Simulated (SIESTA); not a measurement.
**MoTe₂: 7 runs along one coordinate**

System: MoTe₂ (P6₃/mmc, 6 atoms in the cell).
Method: Kohn-Sham DFT of a periodic cell, PBEJsJrLO, PseudoDojo 0.4 standard NC, numerical atomic orbitals, no spin polarisation (SIESTA 5.4.2).

The 7 runs differ only in the geometry, by an even scaling of the cell at fixed fractional positions. The structure derives from an entry of the Crystallography Open Database.

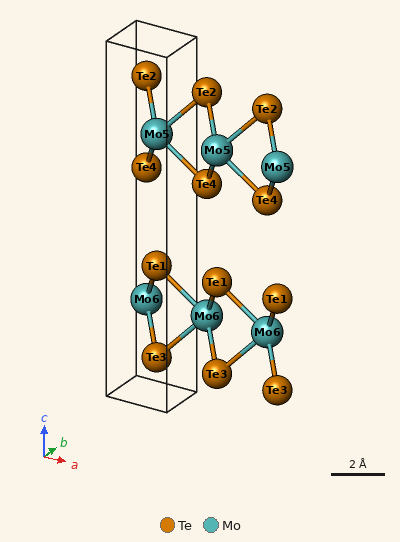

Figure 1. The structure of run 4 (ball-and-stick view of the cell of the calculation, repeated 3 × 1 × 1, seen slightly off an axis; atoms are numbered from 1 in the order of the input).

## Input of run 4
```
SystemName                      Te2Mo
SystemLabel                     Te2Mo
NumberOfSpecies                 2
NumberOfAtoms                   6
%block ChemicalSpeciesLabel
  1  52 Te
  2  42 Mo
%endblock ChemicalSpeciesLabel

LatticeConstant                 1.0 Ang
%block LatticeVectors
     3.5182000000     0.0000000000     0.0000000000
    -1.7591000000     3.0468505756     0.0000000000
     0.0000000000     0.0000000000    13.9736000000
%endblock LatticeVectors
AtomicCoordinatesFormat         Fractional
%block AtomicCoordinatesAndAtomicSpecies
     0.6666666667     0.3333333333     0.3790000000  1  Te
     0.3333333333     0.6666666667     0.8790000000  1  Te
     0.6666666667     0.3333333333     0.1210000000  1  Te
     0.3333333333     0.6666666667     0.6210000000  1  Te
     0.6666666667     0.3333333333     0.7500000000  2  Mo
     0.3333333333     0.6666666667     0.2500000000  2  Mo
%endblock AtomicCoordinatesAndAtomicSpecies

%block kgrid.MonkhorstPack
    9   0   0  0.0
    0   9   0  0.0
    0   0   2  0.0
%endblock kgrid.MonkhorstPack
XC.Functional                   GGA
XC.Authors                      PBEJsJrLO
PAO.BasisSize                   DZP
PAO.EnergyShift                 0.002 Ry
Mesh.Cutoff                     800 Ry
OccupationFunction              FD
ElectronicTemperature           0.05 eV
MaxSCFIterations                120
SCF.MustConverge                false
SCF.Mixer.Method                Pulay
SCF.Mixer.Weight                0.25
SCF.Mixer.History               8
SCF.DM.Tolerance                5.0e-05
SCF.H.Tolerance                 1.0e-03 eV
WriteForces                     true
Charge.Mulliken                 end
```

Command:
```bash
siesta < Te2Mo.fdf > Te2Mo.out 2>&1
```

Run 5 differs from it as follows:
```diff
-     3.5182000000     0.0000000000     0.0000000000
-    -1.7591000000     3.0468505756     0.0000000000
-     0.0000000000     0.0000000000    13.9736000000
+     3.5415000168     0.0000000000     0.0000000000
+    -1.7707500084     3.0670289820     0.0000000000
+     0.0000000000     0.0000000000    14.0661430943
```

## Results, with one run withheld

```csv
run,volume per atom (Å³),"free energy per atom, from the lowest run given (meV)",pressure (GPa),gap on the mesh (eV)
1,23.467,88.61,12.53,0.77
2,23.966,54.52,9.34,0.78
3,24.466,29.95,6.56,0.79
4,24.965,13.06,4.32,0.80
5,25.464,?,?,?
6,25.963,0.00,0.01,0.82
7,26.463,2.71,−1.69,0.83
```

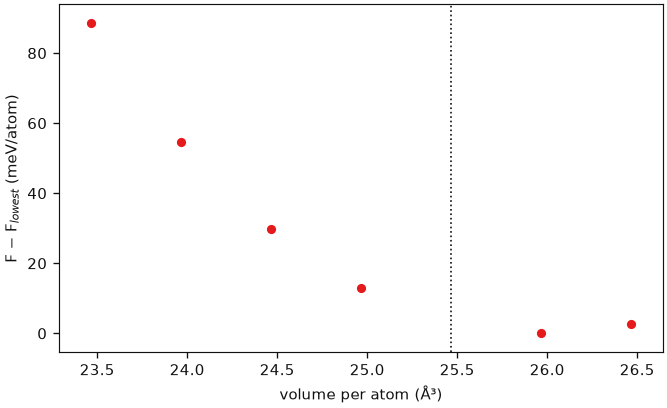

Figure 2. Free energy per atom of the runs given; the dotted line marks run 5.

Fit the runs given and predict run 5.

A cubic polynomial in V^(−2/3) (the Birch–Murnaghan form), fitted to the 6 runs given, misses them by at most 0.20 meV per atom. With x = V^(−2/3) − 0.11745 Å⁻², it reads F = 16.39 + 9451.6 x + 1.3874e+06 x² + 4.3914e+06 x³ (meV per atom). At run 5 it gives 3.35 meV per atom, and the run itself gives 3.12. The slope of the fit gives a pressure −dF/dV of 2.03 GPa there, and the run prints 2.08 GPa. The fit has its minimum at 25.985 Å³ per atom, where V d²F/dV² gives 95.5 GPa. Cell shape and fractional positions are held, so this is the stiffness under even scaling; the relaxed bulk modulus wasn't computed and can be far lower in a crystal of layers, chains or molecules like this one. The gap on the mesh goes, without turning, from 0.77 eV in run 1 to 0.83 eV in run 7; run 5 has 0.81 eV. These are gaps of this functional on this mesh, which can miss the band edges; they aren't the measured gap.

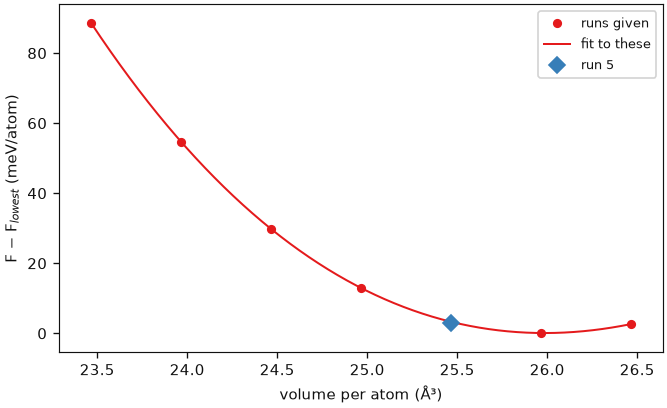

Figure 3. The fit and the withheld run.

## Some lines of the output (run 5)
```
[...]
outcell: Cell volume (Ang**3)        :    152.7848
stepf: Fermi-Dirac step function
siesta: Etot    =    -15215.242310
siesta: FreeEng =    -15215.242338
        iscf     Eharris(eV)        E_KS(eV)     FreeEng(eV)     dDmax    Ef(eV) dHmax(eV)
siesta: E_KS(eV) =           -15221.7561
siesta: E_KS - E_eggbox =    -15221.7561
siesta: Etot    =    -15221.756122
siesta: FreeEng =    -15221.756144
siesta:         Fermi =      -4.530458
siesta: Cell volume =        152.784803 Ang**3
    Orbital volume contribution        =           7.735473 eV
```

Notes on the run: xc_check: WARNING: Pseudopotential generated with GGA PBE functional. With a small basis of atomic orbitals these values can differ much from converged plane-wave results.

Cost: 7 timed runs behind this (PBEJsJrLO single point; inputs of 6 atoms) needed 2.7 to 2.9 min of wall time each (median 2.8 min), on one thread of Arm Neoverse V1. The hosts were shared with other jobs.
